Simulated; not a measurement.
**SiO₂: one change and its effect**

System: SiO₂ (Amm2, 6 atoms in the cell).
Method of the first run: DFT r2SCAN, scalar-relativistic, plane waves, PAW, no spin polarisation.

The structure derives from a Materials Project entry. Text and figures count atoms from 1; the logs count them from 0 in places.

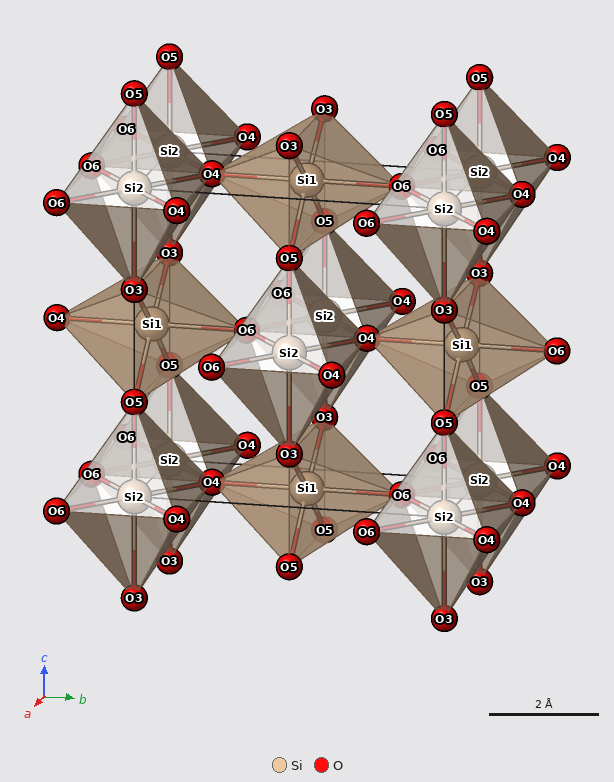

Fig. 1: The structure as given in the input (polyhedral view of the cell 2 times as large as that of the calculation, set on its symmetry axes, seen slightly off an axis; polyhedra are completed across the faces of the cell; atoms are numbered from 1 in the order of the input). An atom can appear more than once, as a periodic image.

**Input, the first run**
```yaml
crystal:
  lattice:
    - [4.1854060871, 0.0, 0.0]
    - [0.0, 4.1854060871, 0.0]
    - [0.0, 0.0, 2.6687449852]
  atoms:
    - { symbol: Si, position: [0.5, 0.5, 0.5] }
    - { symbol: Si, position: [0.0, 0.0, 0.0] }
    - { symbol: O, position: [0.6713647263, 0.6713647263, 0.0] }
    - { symbol: O, position: [0.1938852015, 0.8061147985, 0.5] }
    - { symbol: O, position: [0.3061147985, 0.3061147985, 0.0] }
    - { symbol: O, position: [0.8061147985, 0.1938852015, 0.5] }
basis:
  ecutwfc: 500
kpoints:
  mp_grid: { grid: [6, 6, 8] }
hamiltonian:
  xc: r2scan
scf:
  occupations: { method: gaussian, width: 0.05 }
output:
  forces: true
  stress: true
  eigenvalues: true
```

Command:
```bash
dft run input.yaml --threads 1 --pin off --max-ram 2560MiB --backend cpu --events-out ev --progress --plain --runs-dir out
```

Hardware: 1 thread of Intel Xeon (Granite Rapids), 192 GiB of memory available, shared host.

**Output, shortened to warnings, some set-up lines, iterations and results (the first run)**
```
Basis set: ecut = 500 eV, 1177 PW (Γ), exchange–correlation on 128×128×80 points (64 copies of the dense FFT grid, shifted against one another)
Symmetry: 4 space group operations
k-points: 65 of 288 (time reversal used)
Initial density: superposition of atomic densities (neutral atoms: chi_scale 0, normalization atom), corrected by the library's trained network
[...]
SCF iter   1: F=—  HF=-3558.738524 eV  |F-HF|=—  |Δ(HF+E_count)|=         —  Δρ=1.19e-2  dr2=5.95e-2  dr2_τ=5.49e-1  ethr=1.77e-3  ⟨swp⟩=6.2  Hψ=8043  notcnv=0  defer=2
SCF iter   2: F=—  HF=-3559.037855 eV  |F-HF|=—  |Δ(HF+E_count)|=   2.99e-1  Δρ=6.40e-3  dr2=7.25e-3  dr2_τ=1.54e-3  ethr=1.86e-4  ⟨swp⟩=3.0  Hψ=3510  notcnv=0  defer=107
SCF iter   3: F=—  HF=-3559.038677 eV  |F-HF|=—  |Δ(HF+E_count)|=   8.22e-4  Δρ=1.96e-3  dr2=6.89e-4  dr2_τ=1.15e-4  ethr=2.27e-5  ⟨swp⟩=3.0  Hψ=2385  notcnv=0  defer=42
SCF iter   4: F=—  HF=-3559.038739 eV  |F-HF|=—  |Δ(HF+E_count)|=   6.20e-5  Δρ=2.68e-4  dr2=2.85e-5  dr2_τ=2.91e-6  ethr=2.15e-6  ⟨swp⟩=2.7  Hψ=2427  notcnv=0  defer=42
SCF iter   5: F=—  HF=-3559.038731 eV  |F-HF|=—  |Δ(HF+E_count)|=   8.07e-6  Δρ=1.07e-4  dr2=3.68e-6  dr2_τ=4.94e-7  ethr=8.92e-8  ⟨swp⟩=2.0  Hψ=2095  notcnv=0  defer=42
SCF iter   6: F=—  HF=-3559.038731 eV  |F-HF|=—  |Δ(HF+E_count)|=   1.02e-7  Δρ=3.41e-5  dr2=4.32e-7  dr2_τ=4.24e-8  ethr=1.15e-8  ⟨swp⟩=2.0  Hψ=2043  notcnv=0  defer=42
SCF iter   7: F=-3559.038731 eV  HF=-3559.038731 eV  |F-HF|=1.66e-9  |Δ(HF+E_count)|=   3.52e-8  Δρ=1.11e-5  dr2=3.31e-8  dr2_τ=2.35e-9  ethr=3.13e-10  ⟨swp⟩=9.0  Hψ=6798  …
SCF 1 converged in 7 iterations: F = -3559.038731 eV  dr2 = 3.31e-8
SCF converged after 7 iterations
Free energy (F): -3559.038731 eV
Harris-Foulkes:  -3559.038731 eV  (|F-HF|=1.66e-9)
Internal energy: -3559.038731 eV  (E = F + TS)
E sigma→0 (E₀):  -3559.038731 eV
Fermi energy:    13.340067 eV
--- Per-component energies (eV) ---
  E_band       = 41.339201
  E_kinetic    = 822.075832
  E_local      = -1242.280470  (includes V_loc(G=0)·N_el)
  E_nonlocal   = 232.473240
  E_hartree    = 445.149866
  E_xc         = -404.502743
  E_vxc        = -534.339730  (∫ρ·V_xc dr)
  E_paw        = -1683.396820  (= ΣΔE_a)
  E_vpaw       = -158.820784  (= ΣTr[D̂ρ^β])
  E_aug_tail   = 0.004524  (compensation charges beyond the density's cutoff)
  E_vtau       = 31.932563  (kinetic-family band-sum trace: ∫τ·v_τ [+ j·A + Jᵃ·Aᵃ] dr)
  E_ewald      = -1728.281529
  E_core_change = -0.280630  (= ΣΔE_core)
  E_smearing   = -0.000000  (= −TS)
  E_closure    = 0.000000  (closes the sum)
  Σ components = -3559.038731   (vs F -3559.038731, Δ=0.00e0)
--- Forces (eV/Å), atoms counted from 1 ---
  atom   1  Si    -1.47030274    -1.47030274     0.00000000
  atom   2  Si     0.25807180     0.25807180     0.00000000
  atom   3  O      3.18659212     3.18659212     0.00000000
  atom   4  O     -0.85636157     0.00027274     0.00000000
  atom   5  O     -1.11824781    -1.11824781     0.00000000
  atom   6  O      0.00027274    -0.85636157     0.00000000
  max |Σ_I F_I| component: 2.45e-5 eV/Å
--- Stress (GPa, compression-positive) ---
        7.020765       3.616211       0.000000
        3.616211       7.020765       0.000000
        0.000000       0.000000       3.083145
  P = ⅓ Tr σ = 5.7082 GPa (57.082 kbar)
```

The second run used a changed input.

**The two runs side by side**

| quantity | the first run | the second run |
| --- | --- | --- |
| outcome | converged | converged |
| free energy per atom (eV) | −593.1731 | −593.1949 |
| gap on the mesh (eV) | 6.55 | 6.58 |
| pressure (GPa) | 5.71 | 3.82 |
| largest force (eV/Å) | 4.507 | 3.358 |
| SCF iterations | 7 | 7 |
| irreducible k-points | 65 | 65 |
| plane waves at Γ | 1177 | 1177 |
| wall time (shared host) | 6.8 s | 6.8 s |

Which change of the input explains these differences?

The change (lines with − go, lines with + come):
```diff
-    - { symbol: O, position: [0.6713647263, 0.6713647263, 0.0] }
+    - { symbol: O, position: [0.6769906215, 0.6769906215, 0.0] }
```

With the same functional and potentials, the second run lies 21.8 meV per atom lower. The pressure goes from 5.71 to 3.82 GPa. The largest force goes from 4.507 to 3.358 eV/Å. The number of SCF iterations is the same.

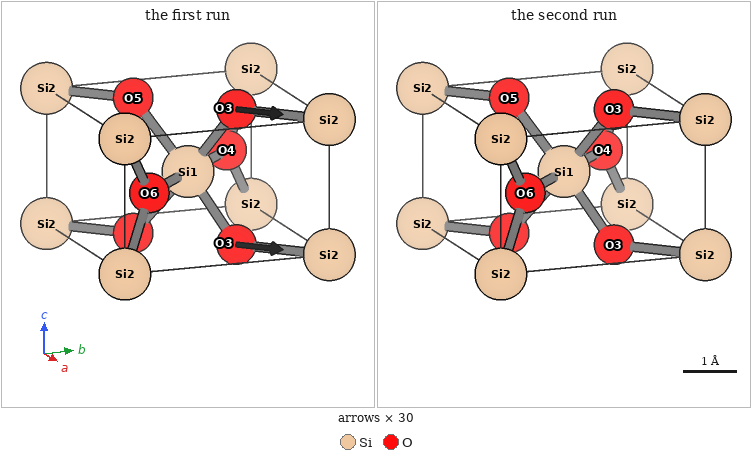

Fig. 2: The two input geometries at one scale (ball-and-stick view of the cell of the calculation, seen slightly off an axis). The black arrows on the first give the shifts of the atoms relative to the cell, magnified 30 times. The atom that moves furthest is O3 (0.033 Å). Si stays in place. The cell doesn't change. Among the contacts that change: Si2–O3 1.945 → 1.912 Å, Si1–O3 1.676 → 1.696 Å.

**Output, shortened to warnings, some set-up lines, iterations and results (the second run)**
```
Basis set: ecut = 500 eV, 1177 PW (Γ), exchange–correlation on 128×128×80 points (64 copies of the dense FFT grid, shifted against one another)
Symmetry: 4 space group operations
k-points: 65 of 288 (time reversal used)
Initial density: superposition of atomic densities (neutral atoms: chi_scale 0, normalization atom), corrected by the library's trained network
[...]
SCF iter   1: F=—  HF=-3558.870062 eV  |F-HF|=—  |Δ(HF+E_count)|=         —  Δρ=1.18e-2  dr2=5.91e-2  dr2_τ=5.41e-1  ethr=1.77e-3  ⟨swp⟩=6.2  Hψ=8012  notcnv=0  defer=2
SCF iter   2: F=—  HF=-3559.168724 eV  |F-HF|=—  |Δ(HF+E_count)|=   2.99e-1  Δρ=6.40e-3  dr2=7.24e-3  dr2_τ=1.53e-3  ethr=1.85e-4  ⟨swp⟩=3.0  Hψ=3498  notcnv=0  defer=110
SCF iter   3: F=—  HF=-3559.169550 eV  |F-HF|=—  |Δ(HF+E_count)|=   8.26e-4  Δρ=1.94e-3  dr2=6.70e-4  dr2_τ=1.12e-4  ethr=2.26e-5  ⟨swp⟩=3.0  Hψ=2370  notcnv=0  defer=45
SCF iter   4: F=—  HF=-3559.169608 eV  |F-HF|=—  |Δ(HF+E_count)|=   5.86e-5  Δρ=2.33e-4  dr2=1.96e-5  dr2_τ=1.93e-6  ethr=2.09e-6  ⟨swp⟩=2.8  Hψ=2397  notcnv=0  defer=45
SCF iter   5: F=—  HF=-3559.169604 eV  |F-HF|=—  |Δ(HF+E_count)|=   4.17e-6  Δρ=8.94e-5  dr2=3.73e-6  dr2_τ=3.31e-7  ethr=6.14e-8  ⟨swp⟩=2.0  Hψ=2099  notcnv=0  defer=45
SCF iter   6: F=—  HF=-3559.169604 eV  |F-HF|=—  |Δ(HF+E_count)|=   2.50e-7  Δρ=3.15e-5  dr2=3.70e-7  dr2_τ=3.02e-8  ethr=1.16e-8  ⟨swp⟩=2.0  Hψ=1981  notcnv=0  defer=45
SCF iter   7: F=-3559.169604 eV  HF=-3559.169604 eV  |F-HF|=1.87e-9  |Δ(HF+E_count)|=   1.54e-8  Δρ=1.03e-5  dr2=2.85e-8  dr2_τ=2.11e-9  ethr=3.13e-10  ⟨swp⟩=9.1  Hψ=6689  …
SCF 1 converged in 7 iterations: F = -3559.169604 eV  dr2 = 2.85e-8
SCF converged after 7 iterations
Free energy (F): -3559.169604 eV
Harris-Foulkes:  -3559.169604 eV  (|F-HF|=1.87e-9)
Internal energy: -3559.169604 eV  (E = F + TS)
E sigma→0 (E₀):  -3559.169604 eV
Fermi energy:    13.359879 eV
--- Per-component energies (eV) ---
  E_band       = 41.671013
  E_kinetic    = 821.460870
  E_local      = -1236.585259  (includes V_loc(G=0)·N_el)
  E_nonlocal   = 232.224831
  E_hartree    = 442.745934
  E_xc         = -404.360707
  E_vxc        = -534.143839  (∫ρ·V_xc dr)
  E_paw        = -1683.290416  (= ΣΔE_a)
  E_vpaw       = -158.700268  (= ΣTr[D̂ρ^β])
  E_aug_tail   = 0.004564  (compensation charges beyond the density's cutoff)
  E_vtau       = 31.923463  (kinetic-family band-sum trace: ∫τ·v_τ [+ j·A + Jᵃ·Aᵃ] dr)
  E_ewald      = -1731.088792
  E_core_change = -0.280630  (= ΣΔE_core)
  E_smearing   = -0.000000  (= −TS)
  E_closure    = 0.000000  (closes the sum)
  Σ components = -3559.169604   (vs F -3559.169604, Δ=0.00e0)
--- Forces (eV/Å), atoms counted from 1 ---
  atom   1  Si    -1.05537729    -1.05537729     0.00000000
  atom   2  Si     0.14563533     0.14563533     0.00000000
  atom   3  O      2.37447071     2.37447071     0.00000000
  atom   4  O     -0.65941368     0.00166407     0.00000000
  atom   5  O     -0.80697469    -0.80697469     0.00000000
  atom   6  O      0.00166407    -0.65941368     0.00000000
  max |Σ_I F_I| component: 4.44e-6 eV/Å
--- Stress (GPa, compression-positive) ---
        4.888151       2.351094       0.000000
        2.351094       4.888151       0.000000
        0.000000       0.000000       1.689847
  P = ⅓ Tr σ = 3.8220 GPa (38.220 kbar)
```
